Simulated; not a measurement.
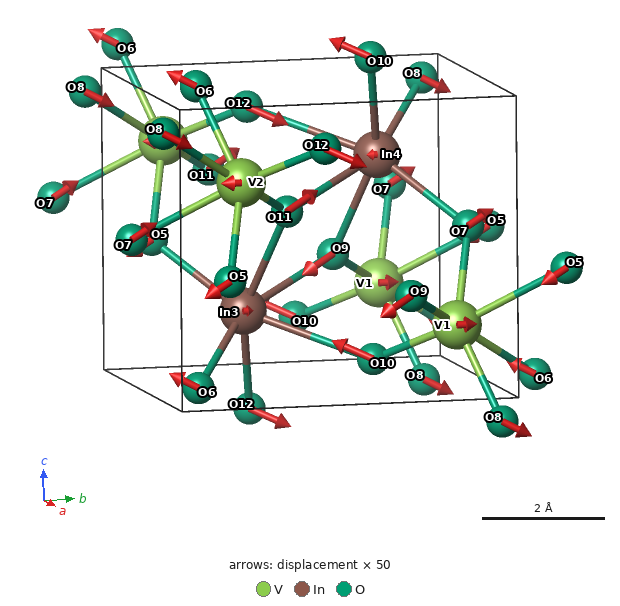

This is a relaxation of a crystal of VInO$_{4}$ (built on the database structure type). The starting structure is drawn; red arrows show the displacements (the part carried along by the change of the cell is left out), 50 times their true length.

The picture is a ball-and-stick view of the cell of the calculation, seen slightly off an axis.

Level of theory: DFT, PBEsol, plane waves, PAW.

The input:
```yaml
crystal:
  lattice:
    - [4.7816325626, 0.0, 0.0319375836]
    - [0.0, 5.7298601711, 0.0]
    - [-0.1946460361, 0.0, 4.9833934]
  atoms:
    - { symbol: V, position: [0.0, 0.8190085748, 0.25] }
    - { symbol: V, position: [0.0, 0.1809914252, 0.75] }
    - { symbol: In, position: [0.5, 0.2993291852, 0.25] }
    - { symbol: In, position: [0.5, 0.7006708148, 0.75] }
    - { symbol: O, position: [0.2086019686, 0.097430655, 0.4549687699] }
    - { symbol: O, position: [0.7913980314, 0.097430655, 0.0450312301] }
    - { symbol: O, position: [0.7913980314, 0.902569345, 0.5450312301] }
    - { symbol: O, position: [0.2086019686, 0.902569345, 0.9549687699] }
    - { symbol: O, position: [0.2478069738, 0.6259641154, 0.3887922823] }
    - { symbol: O, position: [0.7521930262, 0.6259641154, 0.1112077177] }
    - { symbol: O, position: [0.7521930262, 0.3740358846, 0.6112077177] }
    - { symbol: O, position: [0.2478069738, 0.3740358846, 0.8887922823] }
kpoints:
  mp_grid: { grid: [6, 4, 6] }
hamiltonian:
  xc: pbesol
scf:
  occupations: { method: fermi_dirac, width: 0.02 }
relax:
  f_tol: 0.005
  cell: {}
```

Run as
```bash
dft run input.yaml --threads 4 --pin off --max-ram 7372MiB --backend cpu --events-out ev --progress --plain --runs-dir out
```

Q: Atoms of which element are displaced furthest, and by how much?

A: Oxygen: up to 0.015 Å, against 0.007 Å for vanadium.

Q: Describe the change and its energy.

A: The largest moves relative to the cell, 0.015 Å, are those of O9, O10, O11 and O12. O11 goes along [−1 2 1]. Largest moves by element: O 0.015 Å, V 0.007 Å, In 0.004 Å. The volume changes by −3.8 %, with a 4.782 → 4.734 Å (−1.0 %), b 5.730 → 5.632 Å (−1.7 %), c 4.987 → 4.931 Å (−1.1 %), β 91.9° → 92.1°. Near-neighbour distances that change, for instance: In3–O10 2.343 → 2.292 Å, V1–O5 2.126 → 2.080 Å, In3–O11 2.178 → 2.153 Å, In3–O5 2.102 → 2.081 Å. The space group stays P2/c (No. 13). After 10 accepted moves (13 points after the start) the energy has fallen by 8.9 meV per atom. Largest force component: 0.12 eV/Å at the start, 0.0015 eV/Å at the end. The pressure goes from −6.63 to 0.00 GPa. The line search rejected the trial step at point 11 of the run, counted from 0. The SCF was repeated twice at an unchanged geometry on a basis and grid sized afresh for the cell, which shifted the energy by 1.7 meV per atom at most. Cost: 44 s on 4 threads of Intel(R) Xeon(R) 6975P-C (Granite Rapids) (shared host), peak memory 0.86 GiB.
